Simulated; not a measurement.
## What a change does: single-point calculation on Al4C3

System: Al4C3 (Cm, 14 atoms in the cell).
Method of run 1: DFT, PBE, dispersion d3bjatm, plane waves, PAW, no spin polarisation.

The structure derives from an entry of the Crystallography Open Database. Text and figures count atoms from 1; the logs count them from 0 in places.

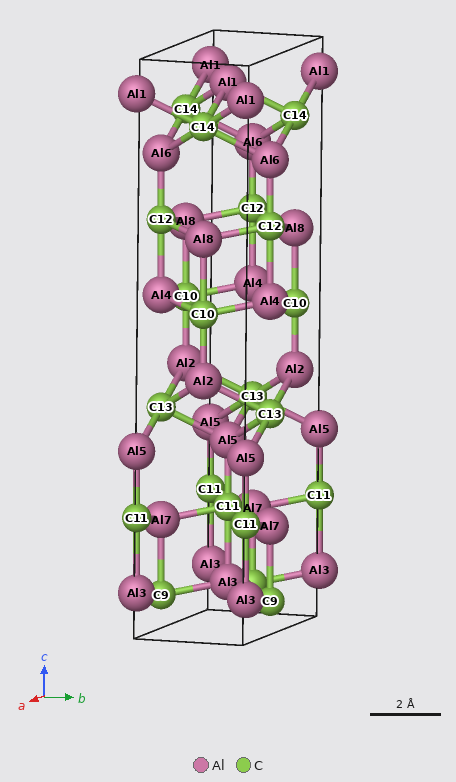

Figure 1. The structure (ball-and-stick view of the cell 2 times as large as that of the calculation, set on its symmetry axes, seen slightly off an axis; atoms are numbered from 1 in the order of the input). An atom can appear more than once, as a periodic image.

### Input file, run 1
```yaml
crystal:
  lattice:
    - [-1.6773607215, -2.9052739923, 0.0]
    - [1.6773607215, -2.9052739923, 0.0]
    - [0.0, -0.484406017, 16.7486471386]
  atoms:
    - { symbol: Al, position: [-0.0396889831, -0.0396889831, 0.9424908012] }
    - { symbol: Al, position: [0.6686610169, 0.6686610169, 0.4424908012] }
    - { symbol: Al, position: [0.0324191286, 0.0324191286, 0.0775394411] }
    - { symbol: Al, position: [0.3240691286, 0.3240691286, 0.5775394411] }
    - { symbol: Al, position: [0.0119622788, 0.0119622788, 0.3229234845] }
    - { symbol: Al, position: [0.3036122788, 0.3036122788, 0.8229234845] }
    - { symbol: Al, position: [0.3565541671, 0.3565541671, 0.1878748446] }
    - { symbol: Al, position: [0.6482041671, 0.6482041671, 0.6878748446] }
    - { symbol: C, position: [0.3674169009, 0.3674169009, 0.0575741591] }
    - { symbol: C, position: [0.6590669009, 0.6590669009, 0.5575741591] }
    - { symbol: C, position: [0.0215563948, 0.0215563948, 0.2078401266] }
    - { symbol: C, position: [0.3132063948, 0.3132063948, 0.7078401266] }
    - { symbol: C, position: [0.3403116478, 0.3403116478, 0.3827071429] }
    - { symbol: C, position: [0.6319616478, 0.6319616478, 0.8827071429] }
basis:
  ecutwfc: "51.4 Ry"
kpoints:
  mp_grid: { grid: [9, 9, 2] }
hamiltonian:
  xc: pbe
  dispersion: d3bjatm
scf:
  occupations: { method: gaussian, width: 0.05 }
output:
  forces: true
  eigenvalues: true
  stress: true
```

Command:
```bash
dft run input.yaml --threads 2 --pin off --max-ram 5120MiB --backend cpu --events-out ev --progress --plain --runs-dir out
```

Hardware: 2 threads of INTEL XEON PLATINUM @ 2.30GHz (Emerald Rapids), 24 GiB of memory available, shared host.

### Output, shortened to warnings, some set-up lines, iterations and results (run 1)
```
Basis set: ecut = 699.3326265218916 eV, 6873 PW (Γ), exchange–correlation on 60×60×300 points (8 copies of the dense FFT grid, shifted against one another)
Symmetry: 2 space group operations
k-points: 50 of 162 (time reversal used)
Initial density: superposition of atomic densities (neutral atoms: chi_scale 0, normalization atom), corrected by the library's trained network
[...]
SCF iter   1: F=—  HF=-5808.870950 eV  |F-HF|=—  |Δ(HF+E_count)|=         —  Δρ=2.61e-3  dr2=6.77e-2  ethr=1.77e-3  ⟨swp⟩=6.2  Hψ=9702  notcnv=0  defer=92
SCF iter   2: F=—  HF=-5808.863752 eV  |F-HF|=—  |Δ(HF+E_count)|=   7.20e-3  Δρ=1.46e-3  dr2=2.15e-2  ethr=1.41e-4  ⟨swp⟩=1.1  Hψ=2303  notcnv=0  defer=183
SCF iter   3: F=—  HF=-5808.860992 eV  |F-HF|=—  |Δ(HF+E_count)|=   2.76e-3  Δρ=3.65e-4  dr2=4.79e-4  ethr=4.49e-5  ⟨swp⟩=2.1  Hψ=2037  notcnv=0  defer=11
SCF iter   4: F=—  HF=-5808.860934 eV  |F-HF|=—  |Δ(HF+E_count)|=   5.78e-5  Δρ=1.01e-4  dr2=2.25e-5  ethr=9.98e-7  ⟨swp⟩=2.4  Hψ=2415  notcnv=0  defer=11
SCF iter   5: F=—  HF=-5808.861024 eV  |F-HF|=—  |Δ(HF+E_count)|=   8.94e-5  Δρ=1.96e-5  dr2=8.30e-7  ethr=4.69e-8  ⟨swp⟩=2.3  Hψ=2643  notcnv=0  defer=105
SCF iter   6: F=-5808.861024 eV  HF=-5808.861024 eV  |F-HF|=5.23e-9  |Δ(HF+E_count)|=   1.29e-7  Δρ=5.24e-6  dr2=5.23e-8  ethr=2.08e-10  ⟨swp⟩=10.1  Hψ=7685  notcnv=0
SCF 1 converged in 6 iterations: F = -5808.861024 eV  dr2 = 5.23e-8
SCF converged after 6 iterations
Free energy (F): -5808.861024 eV
Harris-Foulkes:  -5808.861024 eV  (|F-HF|=5.23e-9)
Internal energy: -5808.861024 eV  (E = F + TS)
E sigma→0 (E₀):  -5808.861024 eV
Fermi energy:    8.460285 eV
--- Per-component energies (eV) ---
  E_band       = 135.527236
  E_kinetic    = 734.514896
  E_local      = -637.288322  (includes V_loc(G=0)·N_el)
  E_nonlocal   = 239.733325
  E_hartree    = 232.986749
  E_xc         = -614.042639
  E_vxc        = -599.357535  (∫ρ·V_xc dr)
  E_paw        = -4333.757007  (= ΣΔE_a)
  E_vpaw       = -68.049252  (= ΣTr[D̂ρ^β])
  E_aug_tail   = 0.000004  (compensation charges beyond the density's cutoff)
  E_ewald      = -1427.396718
  E_disp       = -3.611313  (pairwise vdW)
  E_smearing   = -0.000000  (= −TS)
  E_closure    = 0.000000  (closes the sum)
  Σ components = -5808.861024   (vs F -5808.861024, Δ=0.00e0)
--- Forces (eV/Å), atoms counted from 1 ---
  atom   1  Al     0.00000000     1.00360021    -1.34983175
  atom   2  Al     0.00000000    -0.00159130     0.11138814
  atom   3  Al     0.00000000    -0.83684917     2.87747197
  atom   4  Al     0.00000000    -0.00068306     0.10311365
  atom   5  Al     0.00000000     0.01647771     0.10078593
  atom   6  Al     0.00000000    -0.02101003     0.07040410
  atom   7  Al     0.00000000    -0.00132388     0.14794315
  atom   8  Al     0.00000000    -0.00736777     0.11123874
  atom   9  C      0.00000000     0.06272691    -1.39742945
  atom  10  C      0.00000000     0.00135944    -0.14645506
  atom  11  C      0.00000000     0.05705120    -0.10182989
  atom  12  C      0.00000000    -0.00926966    -0.17039421
  atom  13  C      0.00000000     0.00566496    -0.12354283
  atom  14  C      0.00000000    -0.26878750    -0.23289017
  max |Σ_I F_I| component: 2.77e-5 eV/Å
--- Stress (GPa, compression-positive) ---
       -7.641808       0.000000       0.000000
        0.000000      -4.286953      -0.973150
        0.000000      -0.973139       0.909692
  P = ⅓ Tr σ = -3.6730 GPa (-36.730 kbar)
```

The input of run 2 differs as follows (lines with − go, lines with + come):
```diff
-  ecutwfc: "51.4 Ry"
+  ecutwfc: 420
-  dispersion: d3bjatm
+  write_density: true
+  write_potential: true
+  elf: true
+  volumetric_format: npy
```

How does run 2 compare with run 1?

The total energies belong to different models, so their difference says nothing on which is more stable or more accurate. The pressure goes from −3.67 to −0.20 GPa. The number of SCF iterations is the same. The plane waves at Γ go from 6873 to 3223. On the same kind of shared host run 2 took about 0.54 times as long.

### Output, shortened to warnings, some set-up lines, iterations and results (run 2)
```
Basis set: ecut = 420 eV, 3223 PW (Γ), exchange–correlation on 48×48×240 points (8 copies of the dense FFT grid, shifted against one another)
Symmetry: 2 space group operations
k-points: 50 of 162 (time reversal used)
Initial density: superposition of atomic densities (neutral atoms: chi_scale 0, normalization atom), corrected by the library's trained network
[...]
SCF iter   1: F=—  HF=-5805.238411 eV  |F-HF|=—  |Δ(HF+E_count)|=         —  Δρ=2.61e-3  dr2=6.77e-2  ethr=1.77e-3  ⟨swp⟩=6.2  Hψ=9732  notcnv=0  defer=75
SCF iter   2: F=—  HF=-5805.231561 eV  |F-HF|=—  |Δ(HF+E_count)|=   6.85e-3  Δρ=1.46e-3  dr2=2.17e-2  ethr=1.41e-4  ⟨swp⟩=1.0  Hψ=2301  notcnv=0  defer=180
SCF iter   3: F=—  HF=-5805.228903 eV  |F-HF|=—  |Δ(HF+E_count)|=   2.66e-3  Δρ=3.63e-4  dr2=4.73e-4  ethr=4.51e-5  ⟨swp⟩=2.1  Hψ=2050  notcnv=0  defer=180
SCF iter   4: F=—  HF=-5805.228844 eV  |F-HF|=—  |Δ(HF+E_count)|=   5.90e-5  Δρ=9.88e-5  dr2=2.16e-5  ethr=9.85e-7  ⟨swp⟩=2.3  Hψ=2368  notcnv=0  defer=180
SCF iter   5: F=—  HF=-5805.228766 eV  |F-HF|=—  |Δ(HF+E_count)|=   7.81e-5  Δρ=2.09e-5  dr2=9.16e-7  ethr=4.50e-8  ⟨swp⟩=2.2  Hψ=2796  notcnv=0  defer=339
SCF iter   6: F=-5805.228766 eV  HF=-5805.228766 eV  |F-HF|=6.04e-9  |Δ(HF+E_count)|=   1.24e-7  Δρ=5.29e-6  dr2=5.22e-8  ethr=2.08e-10  ⟨swp⟩=15.8  Hψ=14685  notcnv=0
SCF 1 converged in 6 iterations: F = -5805.228766 eV  dr2 = 5.22e-8
SCF converged after 6 iterations
Free energy (F): -5805.228766 eV
Harris-Foulkes:  -5805.228766 eV  (|F-HF|=6.04e-9)
Internal energy: -5805.228766 eV  (E = F + TS)
E sigma→0 (E₀):  -5805.228766 eV
Fermi energy:    8.460318 eV
--- Per-component energies (eV) ---
  E_band       = 135.525592
  E_kinetic    = 734.651159
  E_local      = -637.190921  (includes V_loc(G=0)·N_el)
  E_nonlocal   = 239.512435
  E_hartree    = 232.971385
  E_xc         = -614.088619
  E_vxc        = -599.418106  (∫ρ·V_xc dr)
  E_paw        = -4333.687507  (= ΣΔE_a)
  E_vpaw       = -67.972567  (= ΣTr[D̂ρ^β])
  E_aug_tail   = 0.000020  (compensation charges beyond the density's cutoff)
  E_ewald      = -1427.396718
  E_smearing   = -0.000000  (= −TS)
  E_closure    = 0.000000  (closes the sum)
  Σ components = -5805.228766   (vs F -5805.228766, Δ=0.00e0)
--- Forces (eV/Å), atoms counted from 1 ---
  atom   1  Al     0.00000000     1.00642227    -1.35637361
  atom   2  Al     0.00000000    -0.00158620     0.10409325
  atom   3  Al     0.00000000    -0.84050525     2.88024785
  atom   4  Al     0.00000000    -0.00069981     0.10164236
  atom   5  Al     0.00000000     0.01647127     0.10814824
  atom   6  Al     0.00000000    -0.02096603     0.07855522
  atom   7  Al     0.00000000    -0.00143277     0.14998268
  atom   8  Al     0.00000000    -0.00735619     0.11262004
  atom   9  C      0.00000000     0.06286234    -1.40116595
  atom  10  C      0.00000000     0.00136127    -0.14565021
  atom  11  C      0.00000000     0.05703136    -0.10266662
  atom  12  C      0.00000000    -0.00927586    -0.17119104
  atom  13  C      0.00000000     0.00566229    -0.12353776
  atom  14  C      0.00000000    -0.26800226    -0.23474124
  max |Σ_I F_I| component: 3.68e-5 eV/Å
--- Stress (GPa, compression-positive) ---
       -4.200196       0.000000       0.000000
        0.000000      -0.836592      -0.982398
        0.000000      -0.982387       4.426752
  P = ⅓ Tr σ = -0.2033 GPa (-2.033 kbar)
```

### The two runs side by side

```tsv
quantity	run 1	run 2
outcome	converged	converged
free energy per atom (eV)	−414.9186	−414.6592
gap on the mesh (eV)	0.82	0.82
pressure (GPa)	−3.67	−0.20
largest force (eV/Å)	2.997	3.000
SCF iterations	6	6
irreducible k-points	50	50
plane waves at Γ	6873	3223
wall time (shared host)	14 s	7.3 s
```
